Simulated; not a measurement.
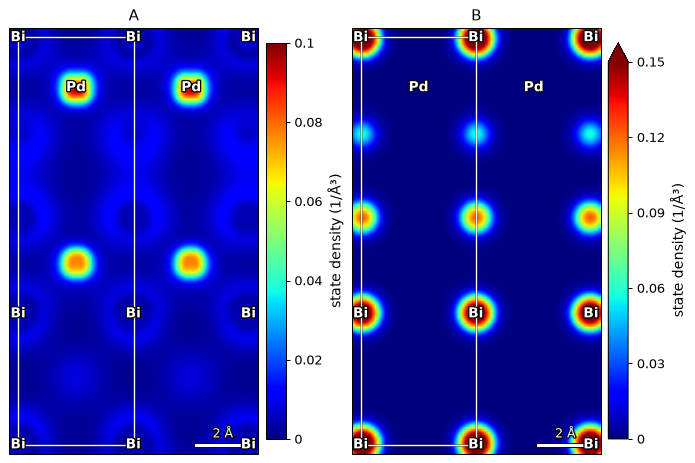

Bi₂Pd: densities of the states in two energy windows, on the (101) plane of the conventional cell.

Space group C2/m; not relaxed (largest force 0.5 eV/Å); the calculation finds a residual pressure of about 4 GPa at this fixed cell. Spin-orbit coupling, left out here, splits and shifts the levels of such heavy elements, by tenths of an eV up to several eV.

Computed with DFT PBE, scalar-relativistic, plane waves, PAW.

In a PAW calculation such maps are meaningful between the atoms, not at the nuclei.

```xyz
12
Lattice="12.7400 0.0000 0.0000 0.0000 4.2500 0.0000 -1.2339 0.0000 5.5290" Properties=species:S:1:pos:R:3 pbc="T T T"
Bi    1.5914    0.0000    1.7748
Bi    7.9614    2.1250    1.7748
Bi    3.5448    2.1250    3.7542
Bi    9.9148    0.0000    3.7542
Bi   -0.0139    2.1250    4.4011
Bi    6.3561    0.0000    4.4011
Bi    5.1501    0.0000    1.1279
Bi   11.5201    2.1250    1.1279
Pd    1.8675    0.0000    4.5338
Pd    8.2375    2.1250    4.5338
Pd    3.2687    2.1250    0.9952
Pd    9.6387    0.0000    0.9952
```

Q: The windows, about the Fermi level, are −23.00 to −22.70 eV and −1.2 to 0.0 eV. Which panel shows which?

A: Panel A: −1.2 to 0.0 eV, the filled states just under the Fermi level, mainly Bi 6p (70 %) and Pd 4d (25 %).
Panel B: −23.00 to −22.70 eV, a separate group of bands (semicore or deep states), mainly Bi 5d (over 95 %).
The characters are Löwdin shares on a minimal set of atomic orbitals.

Of two timed runs behind this (inputs of 6 atoms), the shorter needed 51 s of wall time and the longer 90 s, on 2 threads of Intel Xeon Platinum 8259CL (Skylake/Cascade Lake). Launch command: `dft run input.yaml --threads 2 --pin off --max-ram 4096MiB --backend cpu --events-out ev --progress --plain --runs-dir out`. The hosts were shared, and the program was a development build.
